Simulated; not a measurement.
**A series of single points on ZnS**

System: ZnS (R3m, 6 atoms in the cell).
Method: DFT r2SCAN, scalar-relativistic, plane waves, PAW, no spin polarisation.

The 9 runs differ only in the geometry, by a shift of atoms along one path in a fixed cell. The shift s is measured from run 5: S4 moves along the Cartesian direction (0.00, 0.00, 1.00), and S5 and S6 with it in fixed proportion. The structure derives from a Materials Project entry.

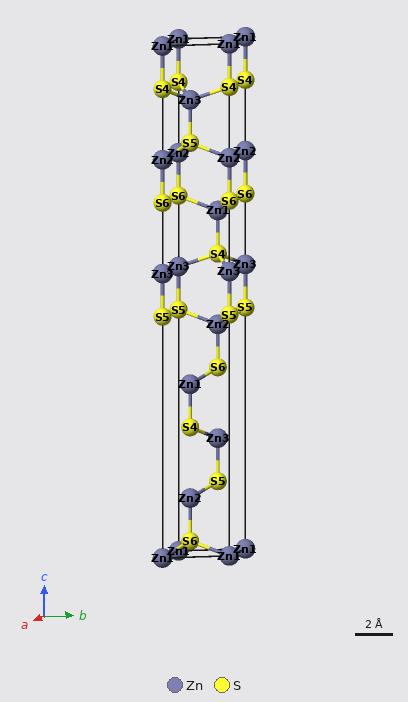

Figure 1. The structure of run 5 (ball-and-stick view of the cell 3 times as large as that of the calculation, set on its symmetry axes, seen slightly off an axis; atoms are numbered from 1 in the order of the input).

### Input of run 5
```yaml
crystal:
  lattice:
    - [1.9036300238, 1.0990613067, 9.3541347981]
    - [-1.9036300238, 1.0990613067, 9.3541347981]
    - [0.0, -2.1981226134, 9.3541347981]
  atoms:
    - { symbol: Zn, position: [0.9999789175, 0.9999789175, 0.9999789175] }
    - { symbol: Zn, position: [0.2222813884, 0.2222813884, 0.2222813884] }
    - { symbol: Zn, position: [0.4445836769, 0.4445836769, 0.4445836769] }
    - { symbol: S, position: [0.0841528382, 0.0841528382, 0.0841528382] }
    - { symbol: S, position: [0.528719385, 0.528719385, 0.528719385] }
    - { symbol: S, position: [0.3062824089, 0.3062824089, 0.3062824089] }
basis:
  ecutwfc: 500
kpoints:
  mp_grid: { grid: [6, 6, 6] }
hamiltonian:
  xc: r2scan
scf:
  occupations: { method: gaussian, width: 0.05 }
output:
  forces: true
  stress: true
  eigenvalues: true
```

Command:
```bash
dft run input.yaml --threads 1 --pin off --max-ram 2560MiB --backend cpu --events-out ev --progress --plain --runs-dir out
```

Run 3 differs from it as follows:
```diff
-    - { symbol: S, position: [0.0841528382, 0.0841528382, 0.0841528382] }
-    - { symbol: S, position: [0.528719385, 0.528719385, 0.528719385] }
-    - { symbol: S, position: [0.3062824089, 0.3062824089, 0.3062824089] }
+    - { symbol: S, position: [0.0814802233, 0.0814802233, 0.0814802233] }
+    - { symbol: S, position: [0.5260467701, 0.5260467701, 0.5260467701] }
+    - { symbol: S, position: [0.303609794, 0.303609794, 0.303609794] }
```

### Results, with one run withheld

```tsv
run	shift s of S4 (Å)	free energy per atom, from the lowest run given (meV)	pressure (GPa)	gap on the mesh (eV)	force along the path (eV/Å)
1	−0.1250	16.35	0.39	2.70	2.224
2	−0.1000	8.46	0.22	2.71	1.575
3	−0.0750	?	?	?	?
4	−0.0500	0.11	0.05	2.74	0.471
5	0.0000	0.00	0.08	2.77	−0.410
6	0.0250	2.49	0.15	2.78	−0.777
7	0.0500	6.41	0.26	2.77	−1.100
8	0.0625	8.86	0.33	2.76	−1.245
9	0.0750	11.60	0.41	2.76	−1.381
```

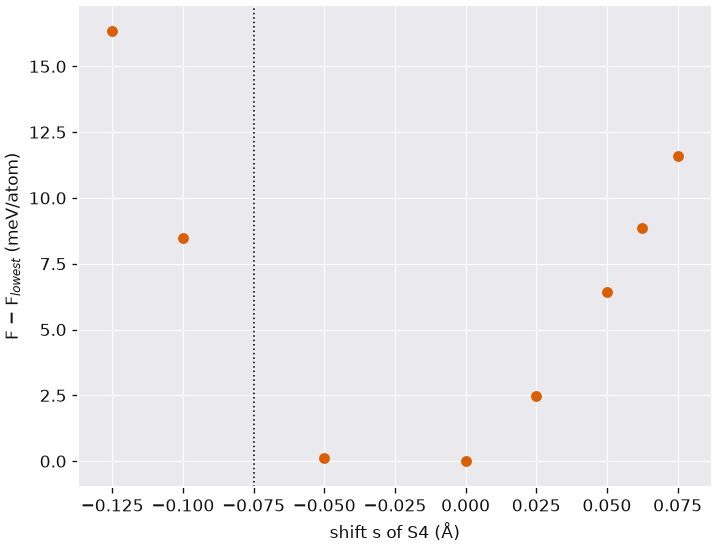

Figure 2. Free energy per atom of the runs given; the dotted line marks run 3.

What should run 3 give?

A cubic polynomial in the coordinate, fitted to the 8 runs given, misses them by at most 0.03 meV per atom. With x = s + 0.0078, it reads F = −0.47514 + 48.209 x + 1366.2 x² − 2294 x³ (meV per atom). At run 3 it gives 3.15 meV per atom, and the run itself gives 3.14. The slope of the fit gives a force −dF/ds of 0.999 eV/Å along the path (summed over the atoms that move), and the printed forces give 0.993 eV/Å. The fit has its minimum at s = −0.0247 Å. The gap on the mesh lies between 2.70 eV (run 1) and 2.78 eV (run 6); run 3 has 2.73 eV. These are gaps of this functional on this mesh, which can miss the band edges; they aren't the measured gap.

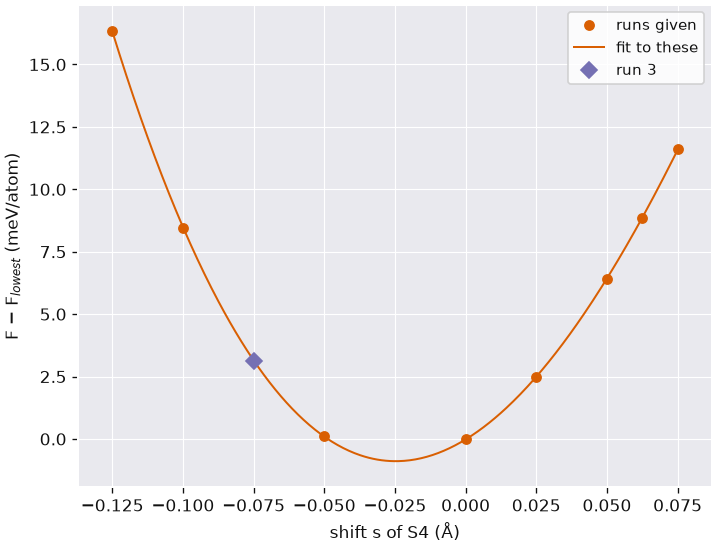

Figure 3. The fit and the withheld run.

### Output, shortened to warnings, some set-up lines, iterations and results (run 3)
```
Basis set: ecut = 500 eV, 2951 PW (Γ), FFT grids on a1−a3, a2−a3, a3, exchange–correlation on 120×120×288 points (64 copies of the dense FFT grid, shifted against one another)
Symmetry: 6 space group operations
k-points: 32 of 216 (time reversal used)
Initial density: superposition of atomic densities (neutral atoms: chi_scale 0, normalization atom), corrected by the library's trained network
[...]
SCF iter   1: F=—  HF=-12700.319179 eV  |F-HF|=—  |Δ(HF+E_count)|=         —  Δρ=1.55e-2  dr2=1.40e-1  dr2_τ=2.02e-2  ethr=1.77e-3  ⟨swp⟩=7.2  Hψ=5060  notcnv=0
SCF iter   2: F=—  HF=-12700.319150 eV  |F-HF|=—  |Δ(HF+E_count)|=   2.96e-5  Δρ=2.39e-3  dr2=4.09e-3  dr2_τ=7.90e-4  ethr=2.60e-4  ⟨swp⟩=2.8  Hψ=2278  notcnv=0  defer=44
SCF iter   3: F=—  HF=-12700.314320 eV  |F-HF|=—  |Δ(HF+E_count)|=   4.83e-3  Δρ=3.28e-3  dr2=5.89e-3  dr2_τ=4.32e-5  ethr=7.58e-6  ⟨swp⟩=2.0  Hψ=1920  notcnv=0  defer=12
SCF iter   4: F=—  HF=-12700.313846 eV  |F-HF|=—  |Δ(HF+E_count)|=   4.75e-4  Δρ=6.96e-4  dr2=3.09e-4  dr2_τ=1.09e-5  ethr=7.58e-6  ⟨swp⟩=2.0  Hψ=1749  notcnv=0  defer=12
SCF iter   5: F=—  HF=-12700.313890 eV  |F-HF|=—  |Δ(HF+E_count)|=   4.43e-5  Δρ=1.62e-4  dr2=2.48e-5  dr2_τ=7.24e-7  ethr=5.73e-7  ⟨swp⟩=2.0  Hψ=1876  notcnv=0  defer=12
SCF iter   6: F=—  HF=-12700.313900 eV  |F-HF|=—  |Δ(HF+E_count)|=   1.01e-5  Δρ=5.37e-5  dr2=2.19e-6  dr2_τ=1.35e-8  ethr=4.59e-8  ⟨swp⟩=2.0  Hψ=1876  notcnv=0  defer=12
SCF iter   7: F=—  HF=-12700.313901 eV  |F-HF|=—  |Δ(HF+E_count)|=   5.24e-7  Δρ=3.32e-5  dr2=7.56e-7  dr2_τ=7.46e-9  ethr=4.06e-9  ⟨swp⟩=2.0  Hψ=1780  notcnv=0  defer=12
SCF iter   8: F=-12700.313900 eV  HF=-12700.313900 eV  |F-HF|=1.75e-8  |Δ(HF+E_count)|=   3.33e-7  Δρ=6.96e-6  dr2=4.80e-8  dr2_τ=9.41e-10  ethr=1.85e-10  ⟨swp⟩=5.3  Hψ=4991  …
SCF 1 converged in 8 iterations: F = -12700.313900 eV  dr2 = 4.80e-8
SCF converged after 8 iterations
Free energy (F): -12700.313900 eV
Harris-Foulkes:  -12700.313900 eV  (|F-HF|=1.75e-8)
Internal energy: -12700.313900 eV  (E = F + TS)
E sigma→0 (E₀):  -12700.313900 eV
Fermi energy:    7.014444 eV
--- Per-component energies (eV) ---
  E_band       = -3.620645
  E_kinetic    = 712.816326
  E_local      = -6130.175418  (includes V_loc(G=0)·N_el)
  E_nonlocal   = 1939.843178
  E_hartree    = 2572.354127
  E_xc         = -647.430764
  E_vxc        = -444.765404  (∫ρ·V_xc dr)
  E_paw        = -7379.754492  (= ΣΔE_a)
  E_vpaw       = -1248.050071  (= ΣTr[D̂ρ^β])
  E_aug_tail   = -0.000188  (compensation charges beyond the density's cutoff)
  E_vtau       = 21.999609  (kinetic-family band-sum trace: ∫τ·v_τ [+ j·A + Jᵃ·Aᵃ] dr)
  E_ewald      = -3767.089513
  E_core_change = -0.877156  (= ΣΔE_core)
  E_smearing   = -0.000000  (= −TS)
  E_closure    = -0.000000  (closes the sum)
  Σ components = -12700.313900   (vs F -12700.313900, Δ=0.00e0)
--- Forces (eV/Å), atoms counted from 1 ---
  atom   1  Zn    -0.00000000    -0.00000000    -0.32687851
  atom   2  Zn    -0.00000000    -0.00000000    -0.33174660
  atom   3  Zn     0.00000000     0.00000000    -0.33394055
  atom   4  S     -0.00000000    -0.00000000     0.32807943
  atom   5  S      0.00000000     0.00000000     0.32863107
  atom   6  S      0.00000000     0.00000000     0.33584943
  max |Σ_I F_I| component: 5.73e-6 eV/Å
--- Stress (GPa, compression-positive) ---
       -0.647190       0.000000       0.000000
        0.000000      -0.647190       0.000000
        0.000000       0.000000       1.610561
  P = ⅓ Tr σ = 0.1054 GPa (1.054 kbar)
```

Time and hardware: 8 timed runs behind this (r2SCAN single point; inputs of 6 atoms) took 32 s of wall time each, on one thread of Arm Neoverse V1. The hosts were shared, and the program was a development build.
